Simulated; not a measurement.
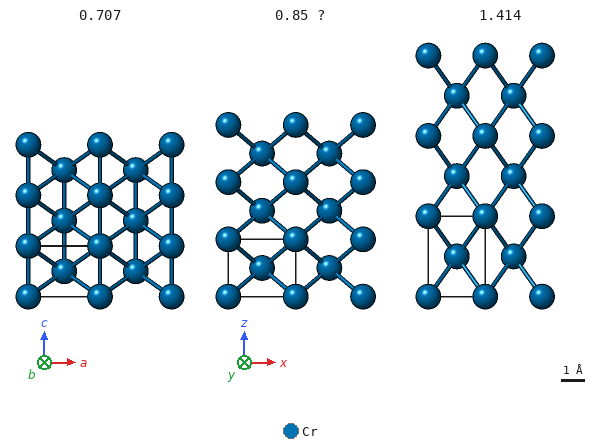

A scan of a crystal of Cr (Im-3m): the ratio of the cell's length along z to its lengths across, counted as 1 for the reference, is changed at fixed volume (a tetragonal or Bain path), with the atoms kept at their fractional coordinates. x, y and z are the Cartesian axes of the input. The picture is a ball-and-stick view of the conventional cell (2 times the calculation's cell), repeated 2 × 2 × 3 with one cell outlined, seen along the b axis. Lengths and directions refer to the drawn axes.

Level of theory: DFT PBE, scalar-relativistic, plane waves, PAW. (plane-wave cutoff 420 eV; k-point mesh 26 × 26 × 26; occupations gaussian; smearing width 0.15 eV; no spin polarisation). Energies (free energies at the smearing named) are counted from the cell as listed in its source, which wasn't relaxed.

```csv
axial ratio over its reference value,E − E(ref) (meV/atom)
0.707,490
0.780,341
0.850,?
1.000,0
1.200,206
1.414,376
```

Q: One row is withheld. What is its energy?

A: A straight line between the two neighbours gives 233 meV/atom. A cubic through the four nearest rows (0.707, 0.780, 1.000, 1.200) gives, with Lagrange weights, (−0.3485)(490) + (1.1130)(341) + (0.2718)(0) + (−0.0363)(206) = 201 meV/atom. The calculation gives 194 meV/atom, so the cubic is 7 meV/atom too high and the straight line 39 meV/atom too high, as the curve bends upwards here.

The whole profile:

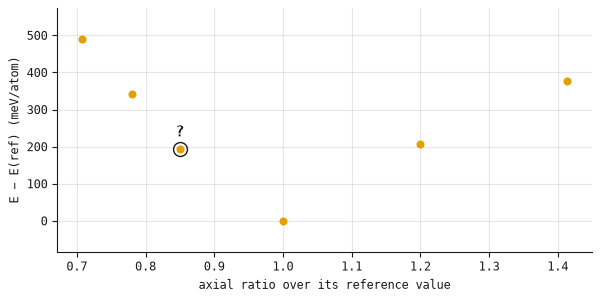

Run times: 6 of the runs behind this (PBE single point) needed 3.2 to 11 s of wall time each (median 8.2 s), on one thread of Arm Neoverse V2. Launch command: `dft run input.yaml --threads 1 --pin off --max-ram 2560MiB --backend cpu --events-out ev --progress --plain --runs-dir out`. The hosts were shared, so the times are rough. The program was a development build.
